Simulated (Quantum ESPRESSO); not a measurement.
System: MgS (space group P6_3mc).

Calculation (Quantum ESPRESSO 7.5): plane-wave DFT, no spin polarisation; energies at scaled volumes of the given cell, shape and fractions fixed, counted from the fit's minimum, third-order Birch-Murnaghan fit. All runs: no spin polarisation.

occupations Fermi–Dirac; smearing width 0.05 eV.

Settings that differ: PBEsol: density cutoff 4900 eV, wave cutoff 612 eV, k mesh 8×8×4, potentials GBRV-1.5-PBEsol; LDA: density cutoff 4900 eV, wave cutoff 612 eV, k mesh 8×8×4, potentials GBRV-1.5-LDA; r2SCAN: density cutoff 3810 eV, wave cutoff 952 eV, k mesh 7×7×3, potentials SG15-PBE-1.2.

Describe the result: the pressure against volume, with one curve for each functional. The cases: PBEsol; LDA; r2SCAN.

The fitted equilibrium volumes, smallest first, are LDA 21.862, PBEsol 22.524, r2SCAN 22.881 Å³/atom. The fitted bulk moduli, smallest first, are PBEsol 57.8, r2SCAN 59.2, LDA 61.7 GPa. For PBEsol, the pressure falls from 3.53 GPa at volume 21.31 Å³/atom to −3.32 GPa at 24.03 Å³/atom, and changes sign near 22.51 Å³/atom. For LDA, the pressure falls from 1.61 GPa at volume 21.31 Å³/atom to −4.85 GPa at 24.03 Å³/atom, and changes sign near 21.85 Å³/atom.

PBEsol:
| volume (Å³/atom) | pressure (GPa) |
| --- | --- |
| 21.31 | 3.53 |
| 21.76 | 2.08 |
| 22.22 | 0.77 |
| 22.67 | −0.41 |
| 23.12 | −1.48 |
| 23.58 | −2.45 |
| 24.03 | −3.32 |

LDA:
| volume (Å³/atom) | pressure (GPa) |
| --- | --- |
| 21.31 | 1.61 |
| 21.76 | 0.23 |
| 22.22 | −1.01 |
| 22.67 | −2.13 |
| 23.12 | −3.13 |
| 23.58 | −4.04 |
| 24.03 | −4.85 |

r2SCAN:
| volume (Å³/atom) | pressure (GPa) |
| --- | --- |
| 21.31 | 4.62 |
| 21.76 | 3.04 |
| 22.22 | 1.62 |
| 22.67 | 0.33 |
| 23.12 | −0.84 |
| 23.58 | −1.89 |
| 24.03 | −2.84 |

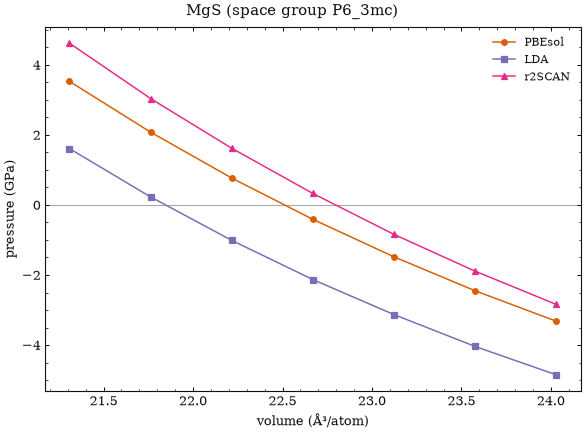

Keep in mind: potentials made for another functional (r2SCAN); the atomic fractions, and in a volume scan the shape, are frozen while scaling, which makes layered, chain and framework solids too stiff.

Wall-clock times with 4 atoms in the input: PBEsol single point (7 runs), 20 to 26 s each; LDA single point (7 runs), 18 to 26 s each; LDA equation of state, 2.6 min; PBEsol equation of state, 2.6 min; r2SCAN single point (7 runs), 3.5 to 3.9 min each; r2SCAN equation of state, 26 min. They ran on 2 MPI ranks of Intel Xeon 6975P-C (Granite Rapids). Launch command: `OMP_NUM_THREADS=1 mpirun -n 2 pw.x -nk 2 -in pw.in > pw.out`. This isn't a like-for-like benchmark. The hosts were shared, so the times are rough.
